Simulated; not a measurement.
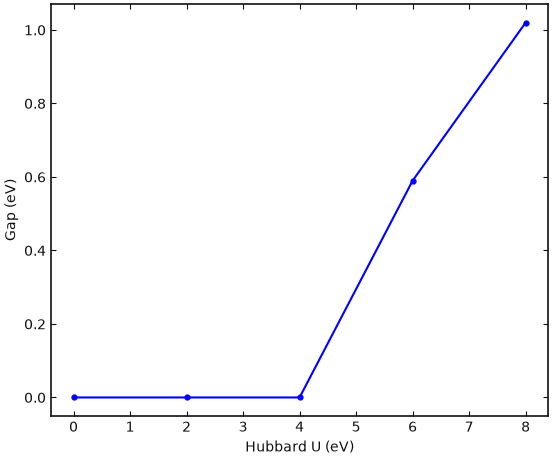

Band gap on the k mesh against U.

System: CdI2-type TiSe$_{2}$, space group P-3m1, 3 atoms in the cell; a = 3.536 Å, c = 6.004 Å (hexagonal axes). A Hubbard U on Ti d is varied. PBEsol, all-electron LAPW, no spin polarisation, no spin-orbit coupling, 9×9×5 k mesh in the self-consistent step, Fermi-Dirac smearing of 0.05 eV.

What does U do to the gap?

Answer. At U = 0 eV there is no gap on the mesh; one opens between U = 4 and 6 eV and reaches 1.02 eV at U = 8 eV.

| U (eV) | gap (eV) |
| --- | --- |
| 0 | none |
| 2 | none |
| 4 | none |
| 6 | 0.59 |
| 8 | 1.02 |

Spin-orbit coupling is left out, which matters for Se. U is the effective U less J, on atomic orbitals that reach past the spheres. U without spin polarisation on a metal has little footing. An odd mesh through Γ misses points on the zone boundary, where band edges often lie. The size of a U depends on the program's projectors, so values don't carry over to other programs.

Time and hardware: 5 timed runs behind this (inputs of 3 atoms) needed 26 to 45 s of wall time each (median 38 s), on 2 threads of Intel Xeon at 2.5 GHz (Skylake/Cascade Lake). The hosts were shared with other jobs. The program was a development build.
